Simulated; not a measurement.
**Mending a geometry relaxation on TaN**

System: TaN (2 atoms in the cell).
Method of run A: DFT, r2SCAN, plane waves, PAW.

The structure derives from an entry of the Crystallography Open Database. Text and figures count atoms from 1; the logs count them from 0 in places.

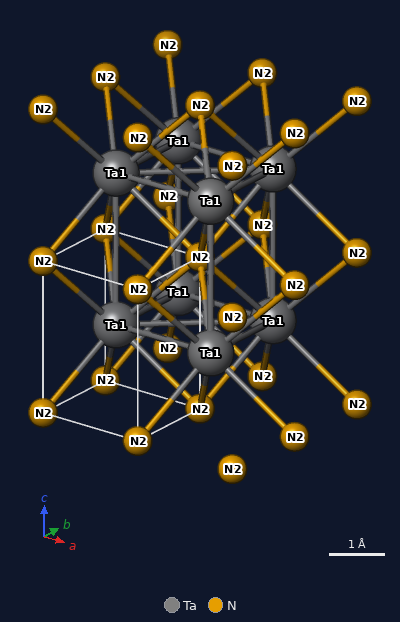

Figure 1. The structure as given in the input (ball-and-stick view of the cell of the calculation, repeated 2 × 2 × 2, seen slightly off an axis; atoms are numbered from 1 in the order of the input).

Input, run A:
```yaml
crystal:
  lattice:
    - [2.8744755821, 0.0, 0.0]
    - [-1.437237791, 2.4893688766, 0.0]
    - [0.0, 0.0, 2.8291554055]
  atoms:
    - { symbol: Ta, position: [0.3333333333, 0.6666666667, 0.5] }
    - { symbol: "N", position: [0.0, 0.0, 0.0] }
basis:
  ecutwfc: 500
kpoints:
  mp_grid: { grid: [18, 18, 14] }
hamiltonian:
  xc: r2scan
scf:
  occupations: { method: gaussian, width: 0.1 }
  max_iter: "yes please"
output:
  forces: true
  eigenvalues: true
  stress: true
relax:
  adjacent_minimum: "off"
  f_tol: 0.01
  max_steps: 30
  cell: { stress_tol: 0.1, fix: [volume] }
```

Command:
```bash
dft run input.yaml --threads 1 --pin off --max-ram 2560MiB --backend cpu --events-out ev --progress --plain --runs-dir out
```

Hardware: 1 thread of Intel Xeon @ 2.50GHz (Skylake/Cascade Lake), 32 GiB of memory available, shared host.

Output (run A):
```
Error: YAML parse error: error: line 17 column 13: invalid u64
  --> <input>:17:13
   |
15 | scf:
16 |   occupations: { method: gaussian, width: 0.1 }
17 |   max_iter: "yes please"
   |             ^ invalid u64
18 | output:
19 |   forces: true
   |
```

Q: What should be changed in this input?

A: A setting was made wrong on purpose: a value of the wrong type. The program refused the input: “YAML parse error: error: line 17 column 13: invalid u64 --> <input>:17:13 | 15 | scf: 16 | occupations: { method: gaussian, width: 0.1 } 17 | max_iter: "yes please" | ^ invalid u64 18 | output: 19 | forces: true |”

A run of the same system that converges differs from this input as follows (lines with − go, lines with + come):
```diff
-  max_iter: "yes please"
```

Output, shortened to warnings, some set-up lines, iterations and results (run B):
```
Basis set: ecut = 500 eV, 527 PW (Γ), exchange–correlation on 96×96×96 points (64 copies of the dense FFT grid, shifted against one another)
Symmetry: 12 space group operations
k-points: 296 of 4536 (time reversal used)
Initial density: superposition of atomic densities (neutral atoms: chi_scale 0, normalization atom), corrected by the library's trained network
[...]
SCF iter   1: F=—  HF=-10331.590158 eV  |F-HF|=—  |Δ(HF+E_count)|=         —  Δρ=1.21e-2  dr2=1.11e-2  dr2_τ=1.47e-1  ethr=1.77e-3  ⟨swp⟩=5.9  Hψ=21347  notcnv=0
SCF iter   2: F=—  HF=-10331.703304 eV  |F-HF|=—  |Δ(HF+E_count)|=   1.13e-1  Δρ=9.17e-3  dr2=8.72e-3  dr2_τ=8.28e-4  ethr=6.18e-5  ⟨swp⟩=2.0  Hψ=9118  notcnv=0
SCF iter   3: F=—  HF=-10331.707287 eV  |F-HF|=—  |Δ(HF+E_count)|=   3.98e-3  Δρ=3.89e-3  dr2=1.88e-3  dr2_τ=2.94e-4  ethr=4.85e-5  ⟨swp⟩=2.0  Hψ=5323  notcnv=0
SCF iter   4: F=—  HF=-10331.707485 eV  |F-HF|=—  |Δ(HF+E_count)|=   1.98e-4  Δρ=1.77e-3  dr2=6.60e-4  dr2_τ=4.25e-5  ethr=1.04e-5  ⟨swp⟩=2.5  Hψ=5834  notcnv=0
SCF iter   5: F=—  HF=-10331.707380 eV  |F-HF|=—  |Δ(HF+E_count)|=   1.05e-4  Δρ=4.51e-4  dr2=3.87e-5  dr2_τ=2.74e-6  ethr=3.66e-6  ⟨swp⟩=2.5  Hψ=5065  notcnv=0
[... 20 lines ...]
SCF iter   1: F=—  HF=-10331.707493 eV  |F-HF|=—  |Δ(HF+E_count)|=         —  Δρ=4.20e-6  dr2=5.32e-10  dr2_τ=2.86e-9  ethr=1.30e-7  ⟨swp⟩=4.1  Hψ=31785  notcnv=0
SCF iter   2: F=—  HF=-10331.707493 eV  |F-HF|=—  |Δ(HF+E_count)|=   4.83e-7  Δρ=2.27e-6  dr2=3.14e-10  dr2_τ=1.78e-10  ethr=2.95e-12  ⟨swp⟩=3.6  Hψ=9042  notcnv=0
SCF iter   3: F=-10331.707493 eV  HF=-10331.707493 eV  |F-HF|=8.91e-11  |Δ(HF+E_count)|=  1.18e-10  Δρ=1.33e-6  dr2=5.51e-11  dr2_τ=5.08e-11  ethr=1.00e-12  ⟨swp⟩=4.3  …
SCF 4 converged in 3 iterations: F = -10331.707493 eV  dr2 = 5.51e-11
relax step   4: F+E_penalty+E_count = -10331.70749320 eV  Δ(F+E_penalty+E_count) = -2.335e-7 eV  max|allowed force component| = 1.480e-16 eV/Å  Δτ_max = 0.0000 Å  P = +25.335 …
basis re-selected at this cell: Δ(F+E_penalty+E_count) = -2.335e-7 eV, ΔP = +0.000 GPa vs the last step (what re-selecting the basis moved, of the pressure what is left beyond the Pulay correction that the steps carried, after the strain that the cell walked since its last selection, with what the …
SCF converged after 3 iterations
Free energy (F): -10331.707493 eV
Harris-Foulkes:  -10331.707493 eV  (|F-HF|=8.91e-11)
Internal energy: -10331.707257 eV  (E = F + TS)
E sigma→0 (E₀):  -10331.707375 eV
Entropy (-TS):   -0.000236 eV (-0.118 meV/atom)
Fermi energy:    21.633994 eV
--- Per-component energies (eV) ---
  E_band       = -43.883322
  E_kinetic    = 506.565306
  E_local      = -561.647545  (includes V_loc(G=0)·N_el)
  E_nonlocal   = 60.504193
  E_hartree    = 193.535280
  E_xc         = -267.322240
  E_vxc        = -310.635396  (∫ρ·V_xc dr)
  E_paw        = -8553.032867  (= ΣΔE_a)
  E_vpaw       = -141.656638  (= ΣTr[D̂ρ^β])
  E_aug_tail   = 0.000084  (compensation charges beyond the density's cutoff)
  E_vtau       = 15.916053  (kinetic-family band-sum trace: ∫τ·v_τ [+ j·A + Jᵃ·Aᵃ] dr)
  E_ewald      = -1709.523622
  E_core_change = -0.785845  (= ΣΔE_core)
  E_smearing   = -0.000236  (= −TS)
  E_closure    = 0.000000  (closes the sum)
  Σ components = -10331.707493   (vs F -10331.707493, Δ=0.00e0)
--- Forces (eV/Å), atoms counted from 1 ---
  atom   1  Ta    -0.00000000    -0.00000000     0.00000000
  atom   2  N     -0.00000000    -0.00000000     0.00000000
  max |Σ_I F_I| component: 8.88e-16 eV/Å
--- Stress (GPa, compression-positive) ---
       25.335832       0.000000       0.000000
        0.000000      25.335832       0.000000
        0.000000       0.000000      25.332797
  P = ⅓ Tr σ = 25.3348 GPa (253.348 kbar)
--- Relaxed structure (3 steps of the walk, 2 accepted, 1 SCFs on fresh bases) ---
  F+E_penalty+E_count = -10331.70749320 eV   max|allowed force component| = 1.480e-16 eV/Å   (the final SCF, on the basis selected at the relaxed cell)
  cell:  # Å, volume = 20.2444 Å³
    - [2.8726309073620975, -2.8849061192704322e-11, -3.4355380021464513e-31]
    - [-1.436315453656065, 2.4877713414863436, 2.95793249416839e-20]
    - [-5.331275520119821e-34, 3.3616756373472687e-20, 2.8327900855159722]
  atoms:
    - { symbol: Ta, position: [0.3333333333333334, 0.6666666666666667, 0.5000000000000001] }
[...]
```

The two runs side by side:

| quantity | run A | run B |
| --- | --- | --- |
| outcome | refused | converged |
| free energy per atom (eV) | – | −5165.8537 |
| gap on the mesh (eV) | – | 0.00 |
| pressure (GPa) | – | 25.33 |
| volume per atom (Å³) | – | 10.12 |
| largest force (eV/Å) | – | 0.000 |
| SCF iterations | – | 22 |
| irreducible k-points | – | 296 |

Notes on run B: Spin–orbit coupling is left out, which matters for Ta. The cell is under a pressure of 25 GPa at this level, so it is not at its volume of zero pressure.
